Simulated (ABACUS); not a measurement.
Run report: PtS2, band-structure run (part 2 of 2)

Continued. System: PtS2 (P-3m1, 3 atoms in the cell). Method: Kohn-Sham DFT of a periodic cell, r2SCAN, SG15 ONCV 1.2 PBE, no spin polarisation (ABACUS 3.10.1); cutoff 1360.57 eV, 7×7×4 k-mesh, fermi-dirac of 0.05 eV. The structure derives from an entry of the Crystallography Open Database.

Geometry of the input (Å; fractional positions):
```
3.5432  0.0000  0.0000
-1.7716  3.0685  0.0000
0.0000  0.0000  5.0388
Pt 0.0000  0.0000  0.0000
S  0.6667  0.3333  0.7730
S  0.3333  0.6667  0.2270
```

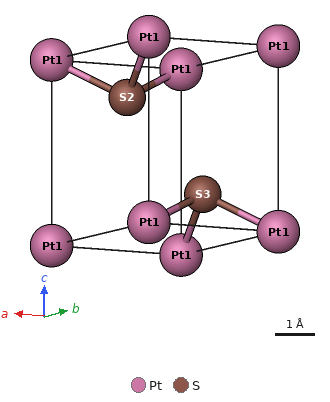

*The structure as given in the input (ball-and-stick view of the cell of the calculation, seen at an oblique angle; atoms are numbered from 1 in the order of the input). An atom can appear more than once, as a periodic image.*

## What the program printed, continued
```
 SETUP EXTENDED REAL SPACE GRID FOR GRID INTEGRATION
                          real space grid = [ 45, 45, 64 ]
                 big cell numbers in grid = [ 9, 9, 16 ]
             meshcell numbers in big cell = [ 5, 5, 4 ]
                        extended fft grid = [ 11, 11, 12 ]
                dimension of extened grid = [ 32, 32, 41 ]
                            UnitCellTotal = 75
              Atom number in sub-FFT-grid = 3
    Local orbitals number in sub-FFT-grid = 52
                                ParaV.nnr = 30254
                                 init_chg = atomic

 LCAO ALGORITHM --------------- ION=   1  ELEC=   1--------------------------------

 Density error is 0.0489675821626
----------------------------------------------------------
     Energy           Rydberg                 eV
----------------------------------------------------------
 E_KohnSham     -283.5493437854      -3857.8867396426
 E_Harris       -284.8319115899      -3875.3369698545
 E_Fermi        0.8158736533         11.1005305326
----------------------------------------------------------

 LCAO ALGORITHM --------------- ION=   1  ELEC=   2--------------------------------

 Density error is 0.0203861394708
----------------------------------------------------------
     Energy           Rydberg                 eV
----------------------------------------------------------
 E_KohnSham     -283.5654003055      -3858.1051998057
 E_Harris       -280.7793508639      -3820.1990524909
 E_Fermi        0.8148872760         11.0871101811
----------------------------------------------------------

 LCAO ALGORITHM --------------- ION=   1  ELEC=   3--------------------------------

 Density error is 0.0229592876828
----------------------------------------------------------
     Energy           Rydberg                 eV
----------------------------------------------------------
 E_KohnSham     -283.5742703371      -3858.2258827766
 E_Harris       -286.9354202040      -3903.9566727993
 E_Fermi        0.8353102875         11.3649795083
----------------------------------------------------------

 LCAO ALGORITHM --------------- ION=   1  ELEC=   4--------------------------------

 Density error is 0.00204112202682
----------------------------------------------------------
     Energy           Rydberg                 eV
----------------------------------------------------------
 E_KohnSham     -283.5817410632      -3858.3275272205
 E_Harris       -283.7302034342      -3860.3474614049
 E_Fermi        0.8253083506         11.2288961758
----------------------------------------------------------

 LCAO ALGORITHM --------------- ION=   1  ELEC=   5--------------------------------

 Density error is 0.00052663301073
----------------------------------------------------------
     Energy           Rydberg                 eV
----------------------------------------------------------
 E_KohnSham     -283.5817849816      -3858.3281247605
 E_Harris       -283.5316213347      -3857.6456133305
 E_Fermi        0.8251965427         11.2273749504
----------------------------------------------------------

 LCAO ALGORITHM --------------- ION=   1  ELEC=   6--------------------------------

 Density error is 0.000165642046775
----------------------------------------------------------
     Energy           Rydberg                 eV
----------------------------------------------------------
 E_KohnSham     -283.5817862380      -3858.3281418551
 E_Harris       -283.5713725628      -3858.1864565353
 E_Fermi        0.8253663481         11.2296852710
----------------------------------------------------------

 LCAO ALGORITHM --------------- ION=   1  ELEC=   7--------------------------------

 Density error is 3.23496590781e-05
----------------------------------------------------------
     Energy           Rydberg                 eV
----------------------------------------------------------
 E_KohnSham     -283.5817863219      -3858.3281429965
 E_Harris       -283.5796918515      -3858.2996462644
 E_Fermi        0.8253365885         11.2292803715
----------------------------------------------------------

 LCAO ALGORITHM --------------- ION=   1  ELEC=   8--------------------------------

 Density error is 2.77102592962e-06
----------------------------------------------------------
     Energy           Rydberg                 eV
----------------------------------------------------------
 E_KohnSham     -283.5817863284      -3858.3281430841
 E_Harris       -283.5819307956      -3858.3301086619
 E_Fermi        0.8253326234         11.2292264241
----------------------------------------------------------

 LCAO ALGORITHM --------------- ION=   1  ELEC=   9--------------------------------

 Density error is 2.7572715203e-07
----------------------------------------------------------
     Energy           Rydberg                 eV
----------------------------------------------------------
 E_KohnSham     -283.5817863284      -3858.3281430850
 E_Harris       -283.5817709881      -3858.3279343692
 E_Fermi        0.8253330530         11.2292322682
----------------------------------------------------------

 LCAO ALGORITHM --------------- ION=   1  ELEC=  10--------------------------------

 Density error is 9.48462300663e-08
----------------------------------------------------------
     Energy           Rydberg                 eV
----------------------------------------------------------
 E_KohnSham     -283.5817863283      -3858.3281430840
 E_KS(sigma->0) -283.5817862077      -3858.3281414429
 E_Harris       -283.5817922896      -3858.3282241913
 E_band         -25.5976862274       -348.2743883084
 E_one_elec     -163.8375864452      -2229.1247222227
 E_Hartree      91.2548621309        1241.5860951846
 E_xc           -32.3823348323       -440.5842682629
 E_Ewald        -178.6167269405      -2430.2052445007
 E_entropy(-TS) -0.0000002412        -0.0000032824
 E_descf        0.0000000000         0.0000000000
 E_exx          0.0000000000         0.0000000000
 E_Fermi        0.8253331327         11.2292333534
----------------------------------------------------------

 charge density convergence is achieved
 final etot is -3858.3281431 eV
 EFERMI = 11.229233353 eV

 STATE ENERGY(eV) AND OCCUPATIONS    NSPIN == 1
 1/28 kpoint (Cartesian) = 0.0000 0.0000 0.0000 (1574 pws)
       1       -91.6255      0.0102041
       2       -44.7886      0.0102041
       3       -44.7886      0.0102041
       4       -44.5572      0.0102041
       5       -5.61224      0.0102041
       6       -2.25094      0.0102041
       7        3.44035      0.0102041
       8        3.44035      0.0102041
       9        3.59685      0.0102041
      10        6.65784      0.0102041
      11        6.65784      0.0102041
      12        8.93477      0.0102041
      13        9.51033      0.0102041
      14        9.51033      0.0102041
      15        10.6154      0.0102040
      16        13.4363    6.88772e-22
      17        13.4363    6.88772e-22
      18        16.2562    2.21220e-46
      19        17.1531    3.58857e-54
      20        19.2894    9.97357e-73
      21        19.2894    9.97357e-73
      22        23.6447        0.00000
      23        24.3361        0.00000
      24        24.3361        0.00000
      25        25.6502        0.00000

 2/28 kpoint (Cartesian) = -0.040319 0.023278 0.0000 (1577 pws)
       1       -91.6255      0.0612245
       2       -44.7935      0.0612245
       3       -44.7898      0.0612245
       4       -44.5567      0.0612245
       5       -5.32891      0.0612245
       6       -2.42711      0.0612245
       7        3.63558      0.0612245
       8        3.66127      0.0612245
       9        3.88653      0.0612245
      10        6.22725      0.0612245
      11        6.44650      0.0612245
      12        8.16133      0.0612245
      13        9.50301      0.0612245
      14        9.52321      0.0612245
      15        10.6786      0.0612235
      16        12.6075    6.53954e-14
      17        13.2679    1.20015e-19
      18        17.2176    5.92150e-54
      19        17.9799    1.41741e-60
      20        19.1562    8.59979e-71
      21        20.1477    2.10114e-79
      22        22.3601        0.00000
      23        23.0487        0.00000
      24        23.1046        0.00000
      25        24.2302        0.00000

 3/28 kpoint (Cartesian) = -0.080637 0.046556 0.0000 (1577 pws)
       1       -91.6253      0.0612245
       2       -44.8044      0.0612245
       3       -44.7926      0.0612245
       4       -44.5554      0.0612245
       5       -4.57887      0.0612245
       6       -2.79570      0.0612245
       7        3.90773      0.0612245
       8        4.07357      0.0612245
       9        4.74888      0.0612245
      10        5.12675      0.0612245
      11        6.25185      0.0612245
      12        7.50058      0.0612245
      13        8.94372      0.0612245
      14        9.01567      0.0612245
      15        9.79747      0.0612245
      16        12.5252    3.39202e-13
      17        13.4009    8.39622e-21
      18        16.6716    3.27313e-49
      19        19.2257    2.14020e-71
      20        20.5202    1.22016e-82
      21        20.5995    2.49826e-83
      22        20.6855    4.47246e-84
      23        22.4575        0.00000
      24        23.0135        0.00000
      25        24.4079        0.00000

 4/28 kpoint (Cartesian) = -0.12096 0.069834 0.0000 (1590 pws)
       1       -91.6251      0.0612245
       2       -44.8129      0.0612245
       3       -44.7947      0.0612245
       4       -44.5543      0.0612245
       5       -3.73531      0.0612245
       6       -3.13776      0.0612245
       7        3.06495      0.0612245
       8        4.34271      0.0612245
       9        5.23022      0.0612245
      10        5.92468      0.0612245
      11        6.72551      0.0612245
      12        7.33636      0.0612245
      13        7.82039      0.0612245
      14        8.00107      0.0612245
      15        8.63405      0.0612245
      16        12.7220    6.62277e-15
      17        13.7763    4.60307e-24
      18        16.6101    1.12020e-48
      19        18.1510    4.62605e-62
      20        19.7743    3.67662e-76
      21        20.3415    4.35110e-81
      22        22.1594        0.00000
      23        23.3464        0.00000
      24        24.1363        0.00000
      25        24.5329        0.00000

 5/28 kpoint (Cartesian) = -0.040319 0.069834 0.0000 (1583 pws)
       1       -91.6254      0.0612245
       2       -44.8007      0.0612245
       3       -44.7925      0.0612245
       4       -44.5558      0.0612245
       5       -4.80916      0.0612245
       6       -2.69250      0.0612245
       7        3.91498      0.0612245
       8        4.03821      0.0612245
       9        4.37052      0.0612245
      10        5.62605      0.0612245
      11        5.96841      0.0612245
      12        7.58921      0.0612245
      13        9.01853      0.0612245
      14        9.22398      0.0612245
      15        10.5753      0.0612244
      16        12.5724    1.31860e-13
      17        12.7845    1.89648e-15
      18        17.6176    1.98595e-57
      19        18.4264    1.87390e-64
      20        19.8998    2.98662e-77
      21        21.0711    2.00383e-87
      22        21.3689        0.00000
      23        21.6252        0.00000
      24        22.9442        0.00000
      25        23.9696        0.00000

 6/28 kpoint (Cartesian) = -0.080637 0.093112 0.0000 (1578 pws)
       1       -91.6252       0.122449
       2       -44.8090       0.122449
       3       -44.7963       0.122449
       4       -44.5546       0.122449
       5       -3.98917       0.122449
       6       -3.01329       0.122449
       7        3.71221       0.122449
       8        4.21128       0.122449
       9        4.92735       0.122449
      10        5.37519       0.122449
      11        6.06607       0.122449
      12        7.38471       0.122449
      13        8.06600       0.122449
      14        8.46605       0.122449
      15        9.93410       0.122449
      16        12.3211    4.02253e-11
      17        13.0878    8.79473e-18
      18        16.9155    4.98924e-51
      19        19.3858    1.74104e-72
      20        19.7256    1.94858e-75
      21        20.2870    2.59147e-80
      22        21.6059        0.00000
      23        22.3236        0.00000
      24        23.9590        0.00000
      25        25.1526        0.00000

[... levels at 22 further k points ...]

 correction force for each atom along direction 1 is -1.63943e-14
 correction force for each atom along direction 2 is 4.09961e-14
 correction force for each atom along direction 3 is 8.71988e-14
------------------------------------------------------------------------------------------
 TOTAL-FORCE (eV/Angstrom)
------------------------------------------------------------------------------------------
                       Pt1         0.0000000000         0.0000000000         0.0000000000
                        S1         0.0000000000         0.0000000000        -1.6599288149
                        S2         0.0000000000         0.0000000000         1.6599288149
------------------------------------------------------------------------------------------

----------------------------------------------------------------
 TOTAL-STRESS (KBAR)
----------------------------------------------------------------
       125.5014435278         0.0000000000        -0.0000000000
         0.0000000000       125.5014435269         0.0000000000
         0.0000000000         0.0000000000       121.5054863985
----------------------------------------------------------------
 TOTAL-PRESSURE: 124.169458 KBAR

 --------------------------------------------
 !FINAL_ETOT_IS -3858.3281430840429493 eV
 --------------------------------------------
```

## Standard output
```
ABACUS v3.10.1

               Atomic-orbital Based Ab-initio Computation at UStc

 dft_functional readin is: MGGA_X_R2SCAN+MGGA_C_R2SCAN
 dft_functional in pseudopot file is: PBE
 Please make sure this is what you need
 dft_functional readin is: MGGA_X_R2SCAN+MGGA_C_R2SCAN
 dft_functional in pseudopot file is: PBE
 Please make sure this is what you need

%%%%%%%%%%%%%%%%%%%%%%%%%%%%%%%%%%%%%%%%%%%%%%%%%%%%%%%%%%%%%%%%%%%%%%%%%%%%%%%%%%%%%%%%%%%%%%%%%%%%%%%%%
 Warning: the number of valence electrons in pseudopotential > 10 for Pt: [Xe] 4f14 5d9 6s1
 Pseudopotentials with additional electrons can yield (more) accurate outcomes, but may be less efficient.
 If you're confident that your chosen pseudopotential is appropriate, you can safely ignore this warning.
%%%%%%%%%%%%%%%%%%%%%%%%%%%%%%%%%%%%%%%%%%%%%%%%%%%%%%%%%%%%%%%%%%%%%%%%%%%%%%%%%%%%%%%%%%%%%%%%%%%%%%%%%

 UNIFORM GRID DIM        : 45 * 45 * 64
 UNIFORM GRID DIM(BIG)   : 9 * 9 * 16
func,idMGGA_X_R2SCAN 497
func,idMGGA_C_R2SCAN 498
 ---------------------------------------------------------
 Self-consistent calculations for electrons
 ---------------------------------------------------------
 SPIN    KPOINTS         PROCESSORS  THREADS     NBASE
 1       28              4           4           52
 ---------------------------------------------------------
 Use Systematically Improvable Atomic bases
 ---------------------------------------------------------
 ELEMENT ORBITALS        NBASE       NATOM       XC
 Pt      3s2p2d1f-7au    26          1
 S       2s2p1d-7au      13          2
 ---------------------------------------------------------
 Initial plane wave basis and FFT box
 ---------------------------------------------------------
 -------------------------------------------
 SELF-CONSISTENT :
 -------------------------------------------
 START CHARGE      : atomic
 ITER       ETOT/eV          EDIFF/eV         DRHO         DKIN
 GE1     -3.85788674e+03   0.00000000e+00   4.8968e-02   3.2061e-01
 GE2     -3.85810520e+03  -2.18460163e-01   2.0386e-02   9.0040e-02
 GE3     -3.85822588e+03  -1.20682971e-01   2.2959e-02   6.9279e-02
 GE4     -3.85832753e+03  -1.01644444e-01   2.0411e-03   8.6296e-03
 GE5     -3.85832812e+03  -5.97540023e-04   5.2663e-04   1.1152e-03
 GE6     -3.85832814e+03  -1.70945458e-05   1.6564e-04   2.2944e-04
 GE7     -3.85832814e+03  -1.14147212e-06   3.2350e-05   4.2522e-05
 GE8     -3.85832814e+03  -8.75405110e-08   2.7710e-06   5.9404e-06
 GE9     -3.85832814e+03  -9.04098042e-10   2.7573e-07   5.7270e-07
 GE10    -3.85832814e+03   9.38127395e-10   9.4846e-08   4.9865e-07
----------------------------------------------------------------
 TOTAL-STRESS (KBAR)
----------------------------------------------------------------
       125.5014435278         0.0000000000        -0.0000000000
         0.0000000000       125.5014435269         0.0000000000
         0.0000000000         0.0000000000       121.5054863985
----------------------------------------------------------------
 TOTAL-PRESSURE: 124.169458 KBAR
```

## Summary

| quantity | value |
| --- | --- |
| outcome | converged |
| space group (tolerance 0.01 Å) | P-3m1 (164) |
| electrons treated | 30 |
| free energy | −3858.3281 eV |
| Fermi energy | 11.229 eV |
| gap on the k-point mesh | 1.03 eV |
| pressure | 12.42 GPa |
| largest force (length of the vector) | 1.660 eV/Å |
| hardware | 4 threads of Intel Xeon @ 2.50GHz (Skylake/Cascade Lake), 189 GiB of memory available, shared host |

## Remarks

Points of doubt noted for this run: home made orbitals. Spin–orbit coupling is left out, which matters for Pt. The cell is under a pressure of 12.4 GPa at this level, so it is not at its equilibrium volume.
